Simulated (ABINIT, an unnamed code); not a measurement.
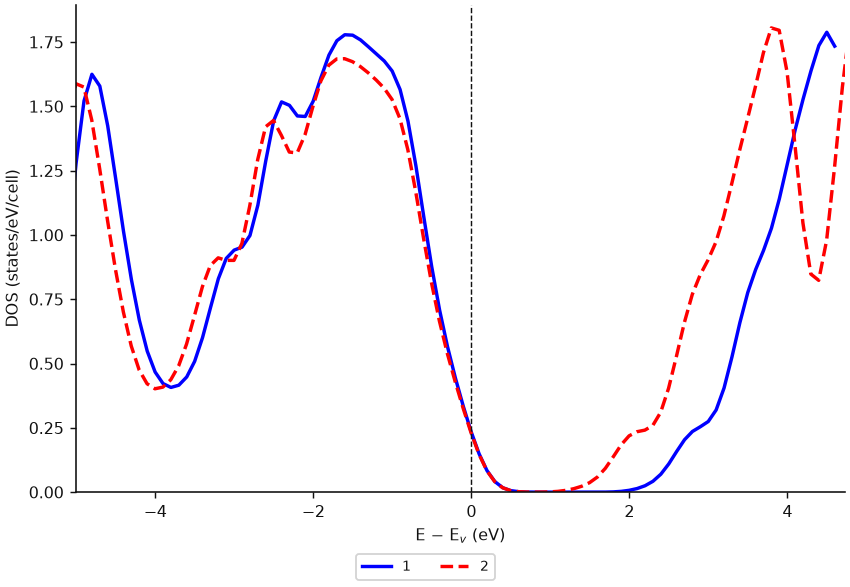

Total densities of states of zincblende AlP, space group F-43m (No. 216), 2 atoms in the primitive cell (cubic a = 5.451 Å), by two methods on the same cell. The DOS curves are built from the levels of the k mesh with Gaussians 0.55 eV wide, which also blur the band edges; ripples of that width can come from the mesh. Each is counted from its own valence-band top.

Question: Which curve is which? The methods: TB-mBJ (ABINIT), PBE (unnamed code).

Answer: 1 is TB-mBJ (ABINIT); 2 is PBE (unnamed code). TB-mBJ (ABINIT) gives a gap of 2.38 eV and PBE (unnamed code) gives a gap of 1.57 eV.

Settings. TB-mBJ (ABINIT): JTH PAW LDA v2.0, no spin polarisation, no spin-orbit coupling, 8×8×8 k mesh, 653 eV cutoff, Fermi-Dirac smearing of 0.05 eV (ABINIT 10.8.3 (patched build)). PBE (unnamed code): unnamed-code PAW, no spin polarisation, no spin-orbit coupling, 8×8×8 k mesh, 420 eV cutoff, Fermi-Dirac smearing of 0.05 eV (unnamed code).

Gaps are the smallest over all k points computed. The two runs differ in program as well. LDA, GGA and most meta-GGA functionals understate gaps. TB-mBJ (ABINIT): the constant c of TB-mBJ comes from the pseudo density here, which moves gaps by up to 0.3 eV between sets of potentials. TB-mBJ (ABINIT): the PAW data sets were made with another functional.

Wall-clock times with 2 atoms in the input: PBE band structure in the unnamed code, 2.6 s on one thread of Intel Xeon at 2.3 GHz. Each time covers all that its run computed. The hosts were shared with other jobs. The unnamed code was a development build.
